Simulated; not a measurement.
Geometry relaxation of Al$_{8}$In$_{7}$SnSb$_{16}$ (charge −1) (part 3 of 3)

Continued. System: Al$_{8}$In$_{7}$SnSb$_{16}$ (defect cell, 32 atoms in the cell, total charge −1). Method: DFT PBE, scalar-relativistic, plane waves, PAW, no spin polarisation; cutoff 420 eV, 2×2×2 k-mesh, Gaussian smearing of 0.02 eV. The structure derives from a Materials Project entry. It belongs to a series of runs on one base structure; here: Sn on a In site (c), charge -1, atoms relaxed at the host's cell.

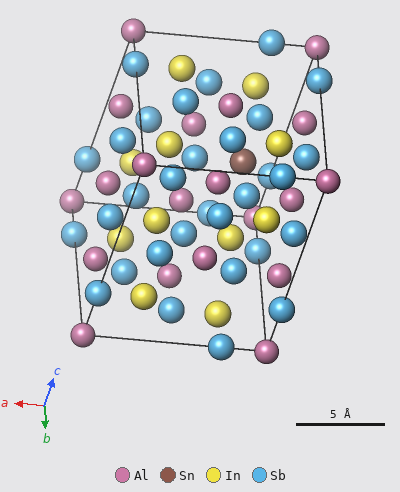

The geometry at step 3 of the log (spheres-only view of the cell of the calculation, seen at an oblique angle).

Output, continued:
```
  k-point 3: bands = ["-22.0882", "-22.0874", "-22.0870", "-22.0868", "-22.0854", "-22.0846", "-22.0841", "-22.0835", "-22.0761", "-22.0758", "-22.0753", "-22.0749", "-22.0747", "-22.0746", "-22.0743", "-22.0739", "-22.0733", "-22.0727", "-22.0724", "-22.0722", "-22.0720", "-22.0713", "-22.0709", "-22.0705", "-22.0703", "-22.0700", "-22.0693", "-22.0691", "-22.0679", "-22.0673", "-22.0671", "-22.0668", "-22.0637", "-22.0631", "-22.0629", "-22.0627", "-22.0626", "-22.0624", "-22.0616", "-22.0612",
      "-22.0611", "-22.0610", "-22.0602", "-22.0599", "-22.0537", "-22.0536", "-22.0535", "-22.0533", "-22.0530", "-22.0529", "-22.0527", "-22.0524", "-22.0507", "-22.0506", "-22.0505", "-22.0504", "-22.0500", "-22.0499", "-22.0497", "-22.0495", "-21.9692", "-21.9689", "-21.9683", "-21.9679", "-21.9641", "-21.9638", "-21.9632", "-21.9628", "-21.9604", "-21.9600", "-21.9592", "-21.9589", "-21.9512", "-21.9509", "-21.9503", "-21.9500", "-21.9448", "-21.9444", "-21.9438", "-21.9434",
      "-14.5747", "-14.5716", "-14.5715", "-14.5611", "-14.5527", "-8.1288", "-8.1209", "-8.1209", "-8.1131", "-8.1126", "-8.1124", "-8.1105", "-8.1077", "-8.1076", "-8.1066", "-8.1053", "-8.1044", "-8.0811", "-8.0810", "-8.0788", "-8.0515", "-8.0512", "-8.0464", "-8.0461", "-8.0461", "-8.0441", "-8.0439", "-8.0435", "-8.0432", "-8.0406", "-8.0318", "-8.0307", "-8.0305", "-8.0294", "-8.0269", "-8.0179", "-7.9896", "-7.9890", "-7.9785", "-7.9778",
      "-4.0089", "-3.3680", "-3.3654", "-3.3614", "-3.3612", "-3.0051", "-2.9778", "-2.9191", "-2.9186", "-2.7896", "-2.5523", "-2.5425", "-2.5424", "-2.5407", "-2.3487", "-2.3482", "0.0672", "0.8093", "0.8603", "1.0637", "1.0692", "1.0692", "1.1127", "1.1338", "1.3720", "1.3723", "1.3739", "2.2795", "2.3670", "2.3752", "2.3754", "3.3075", "3.3077", "3.3150", "3.3249", "3.7614", "3.8001", "3.9026", "3.9027", "4.2139",
      "4.2149", "4.2151", "4.2158", "4.2552", "4.2791", "4.2792", "4.3213", "4.4948", "4.4949", "4.5146", "4.5806", "4.5809", "4.6018", "4.6072", "4.9890", "5.0212", "5.2445", "5.2448", "5.2567", "5.2778", "5.5740", "5.5747", "5.7799", "5.7802", "7.2536", "7.5995", "7.8374", "7.8377", "7.8430", "7.9546", "8.1214", "8.3319", "8.3681", "8.3686", "8.4653", "8.4660", "8.4972", "8.5507", "8.8192", "8.9117",
      "8.9120", "8.9172", "8.9709", "9.0161", "9.1785", "9.1790", "9.2596", "9.2857", "9.7577", "9.7580", "9.9748", "9.9765", "9.9770", "10.1853", "10.2047", "10.2049", "10.2097", "10.2311", "10.2596", "10.2604", "10.2896", "10.3339"]
--- Relaxed structure (4 steps of the walk, 4 accepted, 0 SCFs on fresh bases) ---
  F+E_penalty+E_count = -153257.27182735 eV   max|allowed force component| = 1.080e-2 eV/Å
  atoms:
    - { symbol: Al, position: [-0.00043484699688288285, 0.25085341450165777, 0.7533460104628195] }
    - { symbol: Al, position: [0.5020585953204587, 0.9983298497576021, 0.4985302669200192] }
    - { symbol: Al, position: [-0.00039166285085484527, 0.5031436541921335, 0.5009923451819795] }
    - { symbol: Al, position: [-0.002564991269149006, -0.003831217330722003, 0.9961957059843372] }
    - { symbol: Al, position: [0.4999689245015791, 0.7533693084261908, 0.7512591944377968] }
    - { symbol: Al, position: [0.5019889143025855, 0.24839724298772764, 0.24853772024407222] }
    - { symbol: Al, position: [-0.0026303855805580737, 0.7458601916731588, 0.246226220501228] }
    - { symbol: Al, position: [0.49976469994007366, 0.5009632304439127, 1.0034555937754566] }
    - { symbol: Sn, position: [0.24951786907300852, 0.24958330272140572, 0.4997308455416889] }
    - { symbol: In, position: [0.7507197570809303, -0.00039137828755059223, 0.2497812071609818] }
    - { symbol: In, position: [0.24966235710449533, 0.4995782085636157, 0.25083334490351133] }
    - { symbol: In, position: [0.24963940303791868, 0.0006233668597848685, 0.7496704810583354] }
    - { symbol: In, position: [0.7496241381493711, 0.7495019360302088, 0.4996730773216006] }
    - { symbol: In, position: [0.749455520511643, 0.24949838523280832, -0.00030557996196947657] }
    - { symbol: In, position: [0.24953442690470795, 0.7495662026005462, -0.00034824824826298895] }
    - { symbol: In, position: [0.7486494447636642, 0.4986496723117196, 0.7487746046260928] }
    - { symbol: Sb, position: [0.24984101192001035, 0.5201166868266317, 0.5123583050703279] }
    - { symbol: Sb, position: [0.7521929574339731, 0.25971305171783116, 0.2592358962826084] }
    - { symbol: Sb, position: [0.24970129085615567, 0.758253837605418, 0.25807746058164155] }
    - { symbol: Sb, position: [0.24960267065134334, 0.26203860842193094, 0.7701104873331974] }
    - { symbol: Sb, position: [0.752229037574772, 0.008983901415319226, 0.5098610831822269] }
    - { symbol: Sb, position: [0.7471547179441015, 0.5064880523851488, 0.007354840389551212] }
    - { symbol: Sb, position: [0.24967463102605902, 0.007997514589651825, 0.00838917635910498] }
    - { symbol: Sb, position: [0.7473007935372842, 0.7572936649220359, 0.7567248179622525] }
    - { symbol: Sb, position: [-0.008279898644450804, 0.9791370211023465, 0.22933004602138185] }
    - { symbol: Sb, position: [0.4993156542269575, 0.7409669572616067, 0.9911738592156334] }
    - { symbol: Sb, position: [-0.0011146650599439592, 0.23952742804368848, 0.9921908346188533] }
    - { symbol: Sb, position: [-0.0010298528666530299, 0.7419726903879917, 0.4896789394303367] }
    - { symbol: Sb, position: [0.5002637925876389, 0.49012713987886286, 0.24283437324338536] }
    - { symbol: Sb, position: [0.5003138487028541, 0.992641731031641, 0.740281615183692] }
    - { symbol: Sb, position: [-5.650081815926162e-5, 0.4912523763153383, 0.7413774563835897] }
    - { symbol: Sb, position: [0.5074922501350659, 0.23721825441035618, 0.4874520688325282] }
```

Trajectory as extended XYZ (Å, eV, eV/Å), 4 frames, from step=1 to step=4:
```
32
Lattice="0.0000 9.0766 6.4307 9.0766 0.0000 -6.4307 -9.0766 0.0000 -6.4307" Properties=species:S:1:pos:R:3:forces:R:3 step=1 energy=-153257.20811
Al   -4.5445   -0.0091   -6.4426   -0.0492   0.1515   0.0865
Al    4.5274    4.5409   -6.4154    0.1354   0.0350  -0.0651
Al    0.0030   -0.0130   -6.4460    0.0493   0.0903   0.0467
Al   -9.0668   -0.0046   -6.4183   -0.1392  -0.0510  -0.0591
Al    0.0024    4.5493   -6.4432    0.0447  -0.0962   0.0489
Al    0.0137    4.5412    0.0174   -0.0721   0.0349  -0.0315
Al    4.5228   -0.0047   -6.4148    0.0436  -0.0439  -0.0077
Al   -4.5434    4.5482   -6.4423   -0.0401  -0.0466   0.0212
Sn   -2.2589    2.2363   -3.1945   -0.1115   0.1446  -0.1540
In   -2.2714    6.7961    3.2072   -0.0038   0.0061   0.0283
In    2.2727    2.2660   -3.2078   -0.0433   0.0008  -0.0602
In   -6.8168    2.2695   -3.2056   -0.0026  -0.0027  -0.0233
In    2.2683    6.8034   -3.2154   -0.0057  -0.0016  -0.0005
In    2.2707    6.8028    3.2151   -0.0003   0.0038   0.0017
In    6.8063    2.2638   -3.2105    0.0006   0.0063  -0.0154
In   -2.2689    6.8090   -3.2203    0.0006  -0.0598   0.0500
Sb    0.0316    2.2661   -4.9743    0.2247   0.0075  -0.2796
Sb    0.0025    6.8126    1.4989    0.0196  -0.0223  -0.0521
Sb    4.5411    2.2682   -4.9327   -0.0065  -0.0016  -0.0111
Sb   -4.5914    2.2891   -4.9654   -0.0440  -0.1333  -0.2635
Sb   -4.5433    6.8130    1.4972   -0.0157  -0.0292  -0.0630
Sb    4.5358    6.8007    1.4985   -0.0210   0.0361  -0.0599
Sb   -0.0058    2.2670    1.4970    0.0012  -0.0010  -0.0083
Sb    0.0018    6.8018   -4.9324    0.0221   0.0342  -0.0631
Sb    6.7859   -0.0518   -7.8874    0.1239  -0.2686   0.3977
Sb   -2.2706    4.5318   -7.9244   -0.0019   0.0054   0.0087
Sb   -6.8143   -0.0067   -7.9289    0.0240  -0.0174   0.0556
Sb    2.2735   -0.0058   -7.9303   -0.0355  -0.0156   0.0630
Sb    2.2636    4.5388   -1.4965    0.0292   0.0181   0.0558
Sb    2.2746    4.5402   -7.9260   -0.0408   0.0185   0.0657
Sb   -2.2715   -0.0017   -7.9239   -0.0033  -0.0057   0.0164
Sb   -2.2554    4.5630   -1.4582   -0.0825   0.2034   0.2712
32
Lattice="0.0000 9.0766 6.4307 9.0766 0.0000 -6.4307 -9.0766 0.0000 -6.4307" Properties=species:S:1:pos:R:3:forces:R:3 step=2 energy=-153257.23501
Al   -4.5619   -0.0064   -6.4560    0.0252  -0.1101  -0.0880
Al    4.5319    4.5555   -6.4020   -0.0803  -0.0105   0.0374
Al    0.0225   -0.0049   -6.4581   -0.0443  -0.0298  -0.0251
Al   -9.0683   -0.0231   -6.3919    0.0719   0.0346   0.0315
Al    0.0191    4.5436   -6.4575   -0.0253   0.0309  -0.0338
Al   -0.0037    4.5610    0.0310    0.0107  -0.0145   0.0011
Al    4.5299   -0.0240   -6.3920    0.0322   0.0244  -0.0344
Al   -4.5602    4.5388   -6.4598    0.0083  -0.0027  -0.0137
Sn   -2.2812    2.2806   -3.2302    0.1158  -0.1291   0.1253
In   -2.2713    6.8081    3.2291    0.0007   0.0533   0.0097
In    2.2580    2.2673   -3.2274    0.0135   0.0077   0.0610
In   -6.7990    2.2632   -3.2278    0.0289   0.0096   0.0058
In    2.2675    6.8026   -3.2127    0.0144   0.0023   0.0068
In    2.2685    6.8035    3.2200   -0.0075  -0.0074   0.0061
In    6.8050    2.2634   -3.2162   -0.0013  -0.0156   0.0284
In   -2.2729    6.7905   -3.2053   -0.0022   0.0541  -0.0289
Sb    0.1003    2.2714   -5.0684   -0.1577  -0.0096   0.1967
Sb    0.0037    6.8263    1.4929    0.0198   0.0173   0.1056
Sb    4.5370    2.2681   -4.9392    0.0285  -0.0024   0.0758
Sb   -4.6182    2.2516   -5.0708   -0.0283   0.1381   0.2073
Sb   -4.5448    6.8204    1.4880   -0.0262   0.0337   0.1365
Sb    4.5284    6.7863    1.4894   -0.0140  -0.0497   0.1287
Sb   -0.0046    2.2701    1.4918   -0.0072   0.0001   0.0684
Sb    0.0049    6.7888   -4.9392    0.0173  -0.0469   0.1316
Sb    6.8232   -0.1013   -7.7752   -0.1455   0.1499  -0.3199
Sb   -2.2704    4.5299   -7.9196    0.0003  -0.0239  -0.0692
Sb   -6.8273   -0.0063   -7.9174   -0.0168  -0.0207  -0.1121
Sb    2.2857   -0.0082   -7.9157    0.0468  -0.0275  -0.1286
Sb    2.2476    4.5398   -1.4844   -0.0332   0.0120  -0.1166
Sb    2.2811    4.5376   -7.9160    0.0565   0.0242  -0.1343
Sb   -2.2713   -0.0050   -7.9171    0.0104   0.0272  -0.0920
Sb   -2.2847    4.6320   -1.3681    0.0888  -0.1188  -0.1671
32
Lattice="0.0000 9.0766 6.4307 9.0766 0.0000 -6.4307 -9.0766 0.0000 -6.4307" Properties=species:S:1:pos:R:3:forces:R:3 step=3 energy=-153257.27183
Al   -4.5609   -0.0039   -6.4605    0.0010  -0.0017   0.0009
Al    4.5365    4.5570   -6.3973   -0.0004  -0.0031  -0.0003
Al    0.0195   -0.0036   -6.4598   -0.0016   0.0029   0.0026
Al   -9.0769   -0.0233   -6.3981    0.0005   0.0007  -0.0003
Al    0.0192    4.5380   -6.4607   -0.0025  -0.0025   0.0021
Al   -0.0013    4.5564    0.0325   -0.0022  -0.0018  -0.0002
Al    4.5350   -0.0239   -6.3967    0.0030   0.0019  -0.0027
Al   -4.5609    4.5362   -6.4606    0.0019  -0.0015   0.0047
Sn   -2.2705    2.2648   -3.2140    0.0003  -0.0002  -0.0004
In   -2.2707    6.8140    3.2239    0.0001  -0.0019   0.0030
In    2.2578    2.2661   -3.2202    0.0040  -0.0027  -0.0038
In   -6.7988    2.2659   -3.2196   -0.0043   0.0009  -0.0038
In    2.2676    6.8041   -3.2125   -0.0007  -0.0006  -0.0028
In    2.2674    6.8025    3.2170    0.0001   0.0042  -0.0010
In    6.8067    2.2649   -3.2133   -0.0002   0.0031  -0.0029
In   -2.2703    6.7952   -3.2075   -0.0010   0.0025   0.0024
Sb    0.0704    2.2677   -5.0329    0.0031  -0.0027  -0.0087
Sb    0.0043    6.8274    1.4999    0.0051  -0.0018   0.0058
Sb    4.5399    2.2664   -4.9300   -0.0039   0.0008   0.0054
Sb   -4.6116    2.2656   -5.0323   -0.0027   0.0052  -0.0091
Sb   -4.5463    6.8277    1.5008   -0.0042  -0.0003   0.0035
Sb    4.5305    6.7817    1.5004   -0.0046  -0.0016   0.0039
Sb   -0.0036    2.2662    1.5002    0.0021   0.0022   0.0065
Sb    0.0052    6.7830   -4.9305    0.0052  -0.0013   0.0054
Sb    6.8057   -0.0752   -7.8245   -0.0025  -0.0043   0.0080
Sb   -2.2710    4.5321   -7.9279    0.0017   0.0037  -0.0051
Sb   -6.8317   -0.0101   -7.9280   -0.0002  -0.0035  -0.0067
Sb    2.2900   -0.0093   -7.9270    0.0015  -0.0044  -0.0039
Sb    2.2446    4.5407   -1.4964    0.0001   0.0066  -0.0042
Sb    2.2906    4.5412   -7.9266    0.0003   0.0029  -0.0050
Sb   -2.2703   -0.0005   -7.9270   -0.0017  -0.0055  -0.0043
Sb   -2.2713    4.6063   -1.3966    0.0024   0.0037   0.0108
32
Lattice="0.0000 9.0766 6.4307 9.0766 0.0000 -6.4307 -9.0766 0.0000 -6.4307" Properties=species:S:1:pos:R:3:forces:R:3 step=4 energy=-153257.27183
Al   -4.5609   -0.0039   -6.4605    0.0010  -0.0017   0.0009
Al    4.5365    4.5570   -6.3973   -0.0004  -0.0031  -0.0003
Al    0.0195   -0.0036   -6.4598   -0.0016   0.0029   0.0026
Al   -9.0769   -0.0233   -6.3981    0.0005   0.0007  -0.0003
Al    0.0192    4.5380   -6.4607   -0.0026  -0.0025   0.0021
Al   -0.0013    4.5564    0.0325   -0.0022  -0.0018  -0.0002
Al    4.5350   -0.0239   -6.3967    0.0031   0.0019  -0.0028
Al   -4.5609    4.5362   -6.4606    0.0019  -0.0015   0.0048
Sn   -2.2705    2.2648   -3.2140    0.0004  -0.0003  -0.0003
In   -2.2707    6.8140    3.2239    0.0000  -0.0018   0.0029
In    2.2578    2.2661   -3.2202    0.0040  -0.0027  -0.0037
In   -6.7988    2.2659   -3.2196   -0.0042   0.0009  -0.0037
In    2.2676    6.8041   -3.2125   -0.0007  -0.0006  -0.0028
In    2.2674    6.8025    3.2170    0.0001   0.0042  -0.0011
In    6.8067    2.2649   -3.2133   -0.0002   0.0031  -0.0028
In   -2.2703    6.7952   -3.2075   -0.0009   0.0025   0.0024
Sb    0.0704    2.2677   -5.0329    0.0031  -0.0027  -0.0086
Sb    0.0043    6.8274    1.4999    0.0051  -0.0018   0.0058
Sb    4.5399    2.2664   -4.9300   -0.0039   0.0008   0.0054
Sb   -4.6116    2.2656   -5.0323   -0.0027   0.0053  -0.0090
Sb   -4.5463    6.8277    1.5008   -0.0042  -0.0003   0.0036
Sb    4.5305    6.7817    1.5004   -0.0046  -0.0016   0.0040
Sb   -0.0036    2.2662    1.5002    0.0021   0.0022   0.0065
Sb    0.0052    6.7830   -4.9305    0.0052  -0.0013   0.0054
Sb    6.8057   -0.0752   -7.8245   -0.0026  -0.0043   0.0079
Sb   -2.2710    4.5321   -7.9279    0.0017   0.0037  -0.0051
Sb   -6.8317   -0.0101   -7.9280   -0.0002  -0.0036  -0.0067
Sb    2.2900   -0.0093   -7.9270    0.0016  -0.0044  -0.0039
Sb    2.2446    4.5407   -1.4964    0.0001   0.0067  -0.0042
Sb    2.2906    4.5412   -7.9266    0.0003   0.0030  -0.0051
Sb   -2.2703   -0.0005   -7.9270   -0.0017  -0.0055  -0.0044
Sb   -2.2713    4.6063   -1.3966    0.0024   0.0037   0.0108
```

Summary:

- outcome: converged
- electrons treated: 370
- free energy: −153257.2718 eV
- Fermi energy: 7.307 eV
- gap on the k-point mesh: 0.11 eV
- final volume: 1059.59 Å³
- largest force (length of the vector) at the end: 0.012 eV/Å
- hardware: 4 threads of Intel Xeon (Sapphire Rapids), 32 GiB of memory available, shared host
- wall time: 1.9 min (CPU time 7.3 min)
- peak memory: 4.3 GiB

Remarks:

The cell is charged and computed with a neutralising background, so its energy and pressure depend on the cell and aren't those of a real crystal.
